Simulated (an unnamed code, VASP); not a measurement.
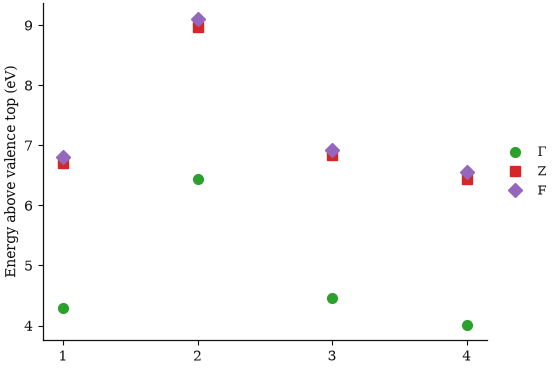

Lowest conduction level at each named k point, counted from the valence-band top at F, by several methods on one cell of InF₃, space group R-3c, 8 atoms in the primitive cell; a = 5.204 Å, c = 14.723 Å (hexagonal axes). All runs are without spin-orbit coupling and carry no moments. In reduced coordinates of the cell that was run, Z is (0.5, 0.5, 0.5) and F is (0.5, 0.5, 0). The cell is at 4 GPa in PBE.

Which column is which method? They are RPBE, HSE06, LDA and PBE.

1 is PBE; 2 is HSE06; 3 is RPBE; 4 is LDA.

| method | program | Γ (eV) | Z (eV) | F (eV) |
| --- | --- | --- | --- | --- |
| LDA | unnamed code | 4.01 | 6.44 | 6.56 |
| PBE | unnamed code | 4.29 | 6.70 | 6.80 |
| RPBE | VASP | 4.45 | 6.84 | 6.92 |
| HSE06 | unnamed code | 6.44 | 8.97 | 9.11 |

Does HSE06 shift these levels rigidly from PBE?

The shifts are +2.15 eV at Γ, +2.27 eV at Z and +2.31 eV at F, and at points that aren't plotted +2.31 eV (L): over the named points that both runs hold, a spread of 0.16 eV on a mean of 2.26 eV, so one shift describes them well.

Settings. LDA: unnamed-code PAW, 6×6×6 k mesh, 420 eV cutoff, Fermi-Dirac smearing of 0.05 eV (unnamed code). PBE: unnamed-code PAW, 6×6×6 k mesh, 420 eV cutoff, Fermi-Dirac smearing of 0.05 eV (unnamed code). RPBE: VASP PAW PBE potentials, release 64 (In_d_GW, F_GW), 6×6×6 k mesh, 550 eV cutoff, Gaussian smearing of 0.05 eV (VASP). HSE06: unnamed-code PAW, 4×4×4 k mesh, 420 eV cutoff, Fermi-Dirac smearing of 0.05 eV (unnamed code).

These are four of the 6 methods that were run on this cell. The runs come from different programs and meshes, which adds differences of its own. The cell comes from a database of computed structures, and whether it is the stable form of this composition wasn't checked. LDA, RPBE and HSE06: the PAW data sets were made with another functional. LDA, GGA and most meta-GGA functionals understate gaps. In reduced coordinates of the cell that was run, L is (0.5, 0, 0).

Wall times: PBE single point in the unnamed code, 3 s on 4 threads; LDA band structure in the unnamed code, 16 s on 4 threads; HSE06 band structure in the unnamed code, 89 s on one NVIDIA H100 GPU, with 2 threads. They ran on 1 to 4 threads of various AMD EPYC and Intel Xeon processors, plus one NVIDIA H100 GPU for one of the runs. Each time covers all that its run computed. The hosts were shared, and the unnamed code was a development build.
